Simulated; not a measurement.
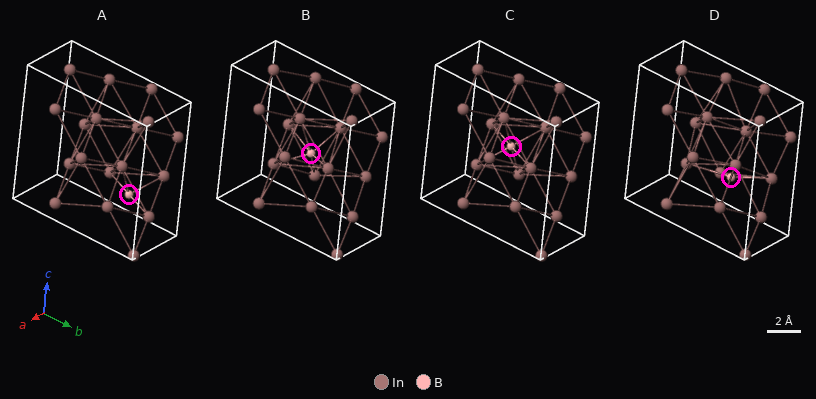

4 geometries from a converged minimum-energy path of a defect cell of composition In16B (17 atoms in the cell), shuffled. The picture is a ball-and-stick view of the simulation cell (origin moved), seen slightly off an axis. The moving atom is ringed, with any periodic copies. Bonds to atoms that aren't drawn are left out.

Method: DFT PBE, scalar-relativistic, plane waves, PAW. Set-up: plane-wave cutoff 420 eV; k-point mesh 4 × 4 × 4; Gaussian smearing 0.1 eV; 5 movable images; climbing image.

> Which of them lies highest in energy?

D. In order along the path, whose images run from 0 to 6: A (image 0, 0.000 eV), D (image 2, +0.285 eV), B (image 5, +0.113 eV), C (image 6, 0.000 eV). The B atom travels furthest, 3.35 Å from end to end, along [0 −1 1], on a straight line. At the highest image its nearest neighbour (In) is 2.28 Å away, against 2.46 Å at the start, and the surrounding atoms stand up to 0.48 Å off the mean of their end positions.

Limits of the set-up: the periodic images lie only 8.3 Å apart, so the values are limited by the cell's size.

The PBE path search behind this (17 atoms in its input) took 37 min (wall time) on 4 threads of Arm Neoverse V2, with a peak memory of 5.7 GiB. Launch command: `dft run input.yaml --threads 4 --pin off --max-ram 8192MiB --backend cpu --events-out ev --progress --plain --runs-dir out`. The host was shared, so the time is rough. The program was a development build.
